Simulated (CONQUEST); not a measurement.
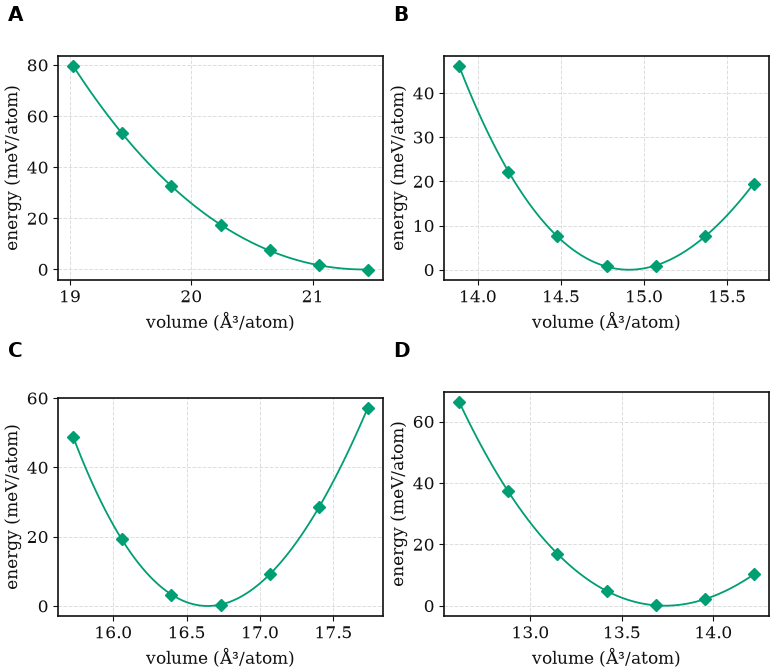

Each panel shows the energy against volume for one of these solids: AlPt, Pm-3m (No. 221); GaP, F-43m (No. 216); Si₂Mo, I4/mmm (No. 139); W, Fm-3m (No. 225).

Computed with CONQUEST 1.3: DFT in numerical atomic orbitals with pseudopotentials, no spin polarisation; energies at scaled volumes of the given cell, shape and fractions fixed, counted from the fit's minimum, third-order Birch-Murnaghan fit. Level: PBE.

Which panel belongs to which solid?

A is GaP (energy from −0.11 meV/atom to 79.53 meV/atom, V0 21.43 Å³/atom, B0 77.4 GPa); B is AlPt (energy from 0.74 meV/atom to 46.13 meV/atom, V0 14.91 Å³/atom, B0 183 GPa); C is W (energy from 0.19 meV/atom to 57.20 meV/atom, V0 16.64 Å³/atom, B0 284 GPa); D is Si₂Mo (energy from 0.17 meV/atom to 66.36 meV/atom, V0 13.73 Å³/atom, B0 201 GPa).

For AlPt, limits of the calculation: spin-orbit coupling left out, heavy elements.

For GaP, limits of the calculation: the fit and the printed pressures may not fully agree, or the minimum may lie near the end of the range; small atomic basis.

For Si₂Mo, limits of the calculation: the atomic fractions, and in a volume scan the shape, are frozen while scaling, which makes layered, chain and framework solids too stiff.

Run times: 4 timed runs behind this (PBE equation of state) needed 5 to 14 min of wall time each, on one thread of various Intel Xeon processors. The hosts were shared with other jobs.
